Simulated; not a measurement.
Ba2N: several calculations on one system

Part 1: Relaxation

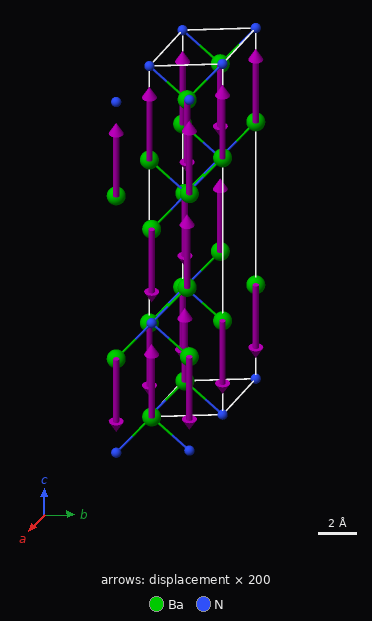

A relaxation of a crystal of Ba2N (set up in R-3m). The starting structure is drawn; purple arrows show the displacements (the part carried along by the change of the cell is left out), 200 times their true length.

A ball-and-stick model of the conventional cell (3 times the calculation's cell), repeated 2 × 1 × 1 with one cell outlined, seen from a free direction. Lengths and directions refer to the drawn axes.

Case: volume × 0.97, shape and atoms relaxed.

Level of theory: DFT PBEsol, scalar-relativistic, plane waves, PAW. Set-up: plane-wave cutoff 420 eV; k-point mesh 12 × 12 × 12; occupations gaussian; smearing width 0.1 eV; no spin polarisation; cell relaxed at fixed volume; force threshold 0.01 eV/Å; at most 30 steps.

What did the optimiser do to the structure, and how much energy did it gain?

Answer. The largest moves relative to the cell, 0.023 Å, are those of Ba atoms. N stays in place. The drawn cell changes at constant volume: a = b 3.885 → 3.894 Å (+0.2 %), c 22.264 → 22.166 Å (−0.4 %). Among the contacts that change: Ba–N 2.678 → 2.691 Å. The space group stays R-3m (No. 166). The energy falls by 1.5 meV per atom in 2 accepted moves (4 points after the start). The largest force component goes from 0.2 to 0.0013 eV/Å. The pressure goes from 1.04 to 0.56 GPa. The line search rejected the trial step at point 1 of the run, counted from 0. The SCF was repeated once at an unchanged geometry on a basis and grid sized afresh for the cell, which shifted the energy by less than 0.05 meV per atom at most. Cost: 100 s on 1 thread of Intel(R) Xeon(R) Platinum 8259CL CPU @ 2.50GHz (Skylake/Cascade Lake) (shared host), peak memory 0.63 GiB.

Limits of the set-up: without a dispersion correction the spacing of layers or molecules that only dispersion holds together is unreliable.

Part 2: Relaxation

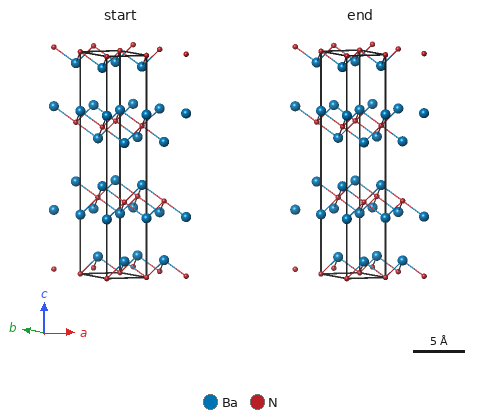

The structure of solid Ba₂N (set up in R-3m) before (left) and after (right) a relaxation, at one scale.

Style: ball-and-stick. Shown: the conventional cell (3 times the calculation's cell), repeated 2 × 2 × 1 with one cell outlined, from a free direction. Lengths and directions refer to the drawn axes.

Theory: DFT PBEsol, scalar-relativistic, plane waves, PAW. (plane-wave cutoff 420 eV; k-point mesh 12 × 12 × 12; occupations gaussian; smearing width 0.1 eV; no spin polarisation; cell and atoms relaxed; force threshold 0.005 eV/Å; at most 80 steps)

### Summarise the run.

The largest moves relative to the cell, 0.026 Å, are those of Ba atoms. N stays in place. The volume changes by −4.8 %, with a = b 4.029 → 3.925 Å (−2.6 %), c 22.425 → 22.491 Å (+0.3 %). Among the contacts that change: Ba–N 2.768 → 2.705 Å. The space group stays R-3m (No. 166). Over 3 accepted moves (5 points after the start) the energy falls by 15.0 meV per atom. Largest force component: 0.36 eV/Å at the start, 0.0027 eV/Å at the end. Pressure: −1.84 GPa at the start and −0.04 GPa at the end. The line search rejected the trial step at point 1 of the run, counted from 0. The SCF was repeated once at an unchanged geometry on a basis and grid sized afresh for the cell, which shifted the energy by 0.7 meV per atom at most. Cost: 2.7 min on 1 thread of Intel(R) Xeon(R) Platinum 8259CL CPU @ 2.50GHz (Skylake/Cascade Lake), on a shared host, peak memory 0.65 GiB.

Limits of the set-up: without a dispersion correction the spacing of layers or molecules that only dispersion holds together is unreliable.

Part 3: A change

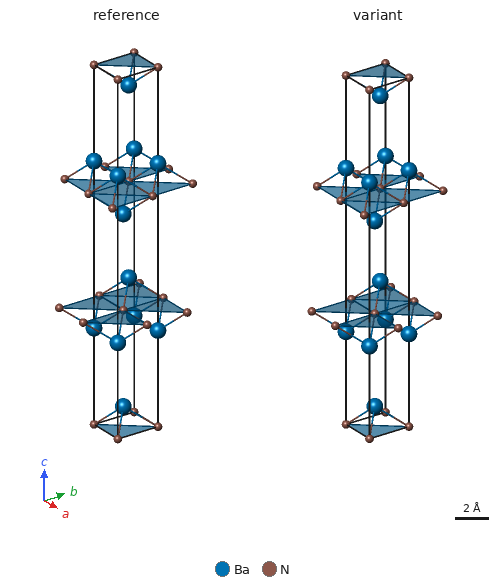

Left: a crystal of Ba₂N (set up in R-3m). Right: the same structure after one change, at the same scale. A polyhedral model of the conventional cell (3 times the calculation's cell), seen slightly off an axis. Lengths and directions refer to the drawn axes.

Theory: DFT PBEsol, scalar-relativistic, plane waves, PAW. Set-up: plane-wave cutoff 420 eV; k-point mesh 12 × 12 × 12; occupations gaussian; smearing width 0.1 eV; no spin polarisation.

### What distinguishes the right structure from the left one?

The volume is changed by −6.0 %. The cell's shape and the atoms are relaxed at that volume.

### And its effect?

The volume changes by −6.0 %, with a = b 3.925 → 3.863 Å (−1.6 %), c 22.491 → 21.827 Å (−3.0 %). The largest moves relative to the cell, 0.046 Å, are those of Ba atoms. N stays in place. Among the bonded contacts that change: Ba–N 2.705 → 2.677 Å. The space group stays R-3m (No. 166). The energy rises by 7.2 meV per atom. Pressure: 0.0 GPa before, 1.3 GPa after.

Limits of the set-up: without a dispersion correction the spacing of layers or molecules that only dispersion holds together is unreliable.
